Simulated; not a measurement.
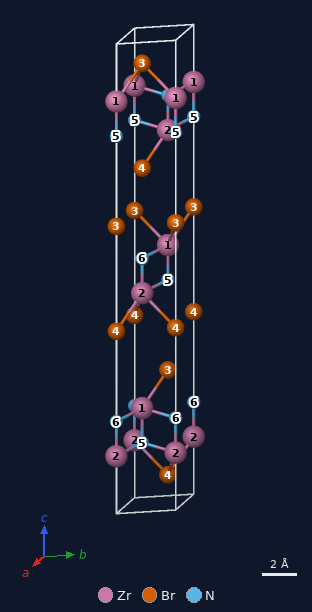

Reference structure: solid ZrBrN (built on the database structure type). A ball-and-stick model of the conventional cell (3 times the calculation's cell), seen slightly off an axis. Lengths and directions refer to the drawn axes.

Level of theory: DFT, r2SCAN, plane waves, PAW. (plane-wave cutoff 500 eV; k-point mesh 8 × 8 × 8; occupations fixed; no spin polarisation)

Change: The cell is strained by +3.6 % along [1 2 0] and none across it (volume +3.6 %) and atoms are displaced by up to 0.05 Å (root mean square over those that move 0.03 Å) relative to the cell: Br3 0.05 Å roughly along [−1 −3 −1], N5 0.02 Å in a general direction near [1 2 0], Zr1 0.02 Å along [−1 −2 −1]. No relaxation follows.

The input:
```yaml
crystal:
  lattice:
    - [1.8206133231, 1.0891825558, 9.7793512321]
    - [-1.8206133231, 1.0891825558, 9.7793512321]
    - [0.0, -2.1783651116, 9.7793512321]
  atoms:
    - { symbol: Zr, position: [0.8760610168, 0.8760610168, 0.8783367018] }
    - { symbol: Zr, position: [0.1239389832, 0.1239389832, 0.1216632982] }
    - { symbol: Br, position: [0.6072025192, 0.6072025192, 0.6163095395] }
    - { symbol: Br, position: [0.3927974808, 0.3927974808, 0.3836904605] }
    - { symbol: "N", position: [0.8072122822, 0.8072122822, 0.7981441333] }
    - { symbol: "N", position: [0.1927877178, 0.1927877178, 0.2018558667] }
kpoints:
  mp_grid: { grid: [8, 8, 8] }
  band_path:
    path:
      - [0.0, 0.0, 0.0]
      - [0.5, 0.5, 0.5]
      - [0.8256313455, 0.1743686545, 0.5]
      - [0.5, -0.1743686545, 0.1743686545]
      - [0.5, 0.0, 0.0]
      - [0.3371843273, -0.3371843273, 0.0]
      - [0.6628156727, 0.0, 0.3371843273]
      - [0.5, 0.0, 0.5]
      - [0.153646, -0.153646, -0.5]
    npoints: 1
hamiltonian:
  xc: r2scan
scf:
  occupations: { method: fixed }
  n_extra_bands: 5
output:
  forces: true
  stress: true
  eigenvalues: true
```

Run as
```bash
dft run input.yaml --threads 4 --pin off --max-ram 4608MiB --backend cpu --events-out ev --progress --plain --runs-dir out
```

Predict the response.

Answer. The energy rises by 7.5 meV per atom. Pressure: 1.1 GPa before, −1.7 GPa after. The principal stresses (compression positive) are 0.5 GPa along c, −1.1 GPa along a, −4.5 GPa along [1 2 0]. The forces stay under 0.01 eV/Å. The band gap goes from 1.74 to 1.77 eV. Near-neighbour distances before and after: N–Zr 2.147 → 2.170 to 2.204 Å, Br–Zr 2.885 → 2.882 to 2.940 Å, N–Zr 2.162 → 2.131 Å. The space group (tolerance 0.01 Å) goes from R-3m (No. 166) to C2/m (No. 12).

The changed structure in the same view:

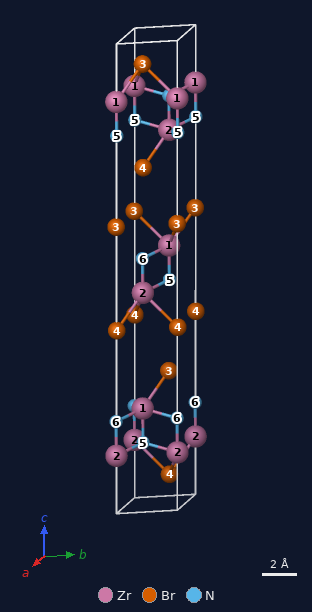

Time and hardware: of two timed runs behind this (r2SCAN single point; inputs of 6 atoms), the shorter took 8.3 s of wall time and the longer 17 s, on 4 threads of Arm Neoverse V2. The hosts were shared, and the program was a development build.
